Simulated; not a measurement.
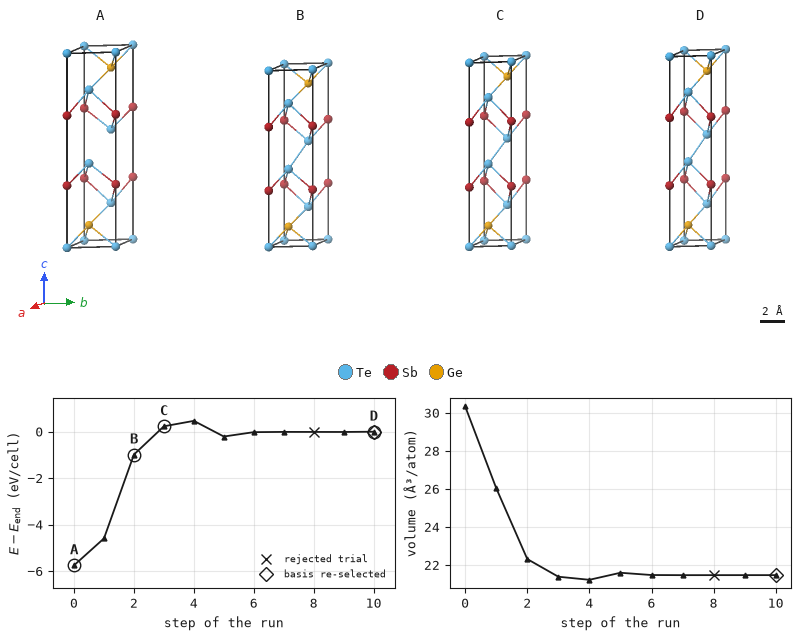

Frames of a relaxation of crystalline Ge2Sb2Te5 (set up in P-3m1), marked on the history of the run. The picture is a ball-and-stick view of the cell of the calculation, seen slightly off an axis.

The run lets cell and atoms move.

Theory: Kohn-Sham DFT of a periodic cell, PBE, built-in PAW.

The input:
```yaml
crystal:
  lattice:
    - [4.2940644248, 0.0, 0.0]
    - [-2.1470322124, 3.7187688774, 0.0]
    - [0.0, 0.0, 17.101346]
  atoms:
    - { symbol: Te, position: [0.6666666667, 0.3333333333, 0.419892] }
    - { symbol: Te, position: [0.3333333333, 0.6666666667, 0.580108] }
    - { symbol: Te, position: [0.3333333333, 0.6666666667, 0.201542] }
    - { symbol: Te, position: [0.6666666667, 0.3333333333, 0.798458] }
    - { symbol: Te, position: [0.0, 0.0, 0.0] }
    - { symbol: Sb, position: [0.0, 0.0, 0.320068] }
    - { symbol: Sb, position: [0.0, 0.0, 0.679932] }
    - { symbol: Ge, position: [0.6666666667, 0.3333333333, 0.102895] }
    - { symbol: Ge, position: [0.3333333333, 0.6666666667, 0.897105] }
hamiltonian:
  xc: pbe
  pseudopotentials: { kind: paw }
kpoints:
  mp_grid: { grid: [5, 5, 2] }
scf:
  occupations: { method: fermi_dirac, width: 0.05 }
output:
  forces: true
  stress: true
  eigenvalues: true
  write_density: true
  write_potential: true
  elf: true
  volumetric_format: npy
relax:
  f_tol: 0.01
  max_steps: 40
  cell: { stress_tol: 0.05, p_target: 30.0 }
```

Launched with:
```bash
dft run input.yaml --threads 4 --pin off --max-ram 11264MiB --backend cpu --events-out ev --progress --plain --runs-dir out
```

Question: What happens along the run?

Answer: The largest moves relative to the cell, 0.25 Å, are those of Te atoms. By element the largest moves are Te 0.25 Å, Sb 0.03 Å, Ge 0.03 Å. The drawn cell changes as follows: a = b 4.294 → 3.653 Å (−14.9 %), c 17.101 → 16.721 Å (−2.2 %); the volume changes by −29.2 %. Among the contacts that change: Te–Te 3.695 → 3.028 Å, Ge–Te 3.040 → 2.703 Å, Ge–Te 2.999 → 2.674 Å, Sb–Te 3.202 → 2.940 Å. New near contacts form, among them: Te–Te (3.70 → 3.03 Å). Among the angles between lasting bonds that change: Te–Sb–Te 91.0° → 80.3°, Sb–Te–Sb 91.0° → 80.3°, Te–Sb–Te 92.3° → 101.4°. The space group stays P-3m1 (No. 164). After 8 accepted moves (10 points after the start) the energy has risen by 5.749 eV per cell of the calculation. With the target pressure of 30 GPa, the enthalpy E + pV changes by −9.200 eV per cell of the calculation. The largest force component goes from 0.12 to 0.0031 eV/Å. The pressure goes from 0.30 to 29.99 GPa. The line search rejected the trial step at point 8 of the run, counted from 0. The SCF was repeated once at an unchanged geometry on a basis and grid sized afresh for the cell, which shifted the energy by 11.1 meV per cell of the calculation at most. The run took 54 s on 4 threads of Arm Neoverse V1 (shared host), peak memory 0.94 GiB. Energy changes below include the shifts from bases selected anew. From step 0 to 2: Te atoms move most (0.12 Å), volume −26.5 %, energy +4.766 eV per cell of the calculation. From step 2 to 3: Te atoms move most (0.15 Å), volume −4.2 %, energy +1.216 eV per cell of the calculation. From step 3 to 10: Te atoms move most (0.03 Å), volume +0.4 %, energy −0.233 eV per cell of the calculation.

| step | E − E(0), meV/atom | largest force component, eV/Å | pressure, GPa | volume, Å³/atom | note |
| --- | --- | --- | --- | --- | --- |
| 0 | 0.00 | 0.1175 | 0.30 | 30.343 |  |
| 1 | 128.73 | 0.8779 | 10.79 | 26.043 |  |
| 2 | 529.53 | 1.0382 | 27.66 | 22.317 |  |
| 3 | 664.66 | 0.3763 | 31.49 | 21.388 |  |
| 4 | 690.62 | 0.3123 | 30.95 | 21.226 |  |
| 5 | 615.79 | 0.1408 | 29.44 | 21.596 |  |
| 6 | 636.66 | 0.0692 | 29.94 | 21.477 |  |
| 7 | 637.86 | 0.0115 | 30.02 | 21.471 |  |
| 8 | 636.34 | 0.0070 | 29.94 | 21.479 | rejected |
| 9 | 637.55 | 0.0032 | 30.00 | 21.472 |  |
| 10 | 638.78 | 0.0031 | 29.99 | 21.472 | same geometry, new basis |
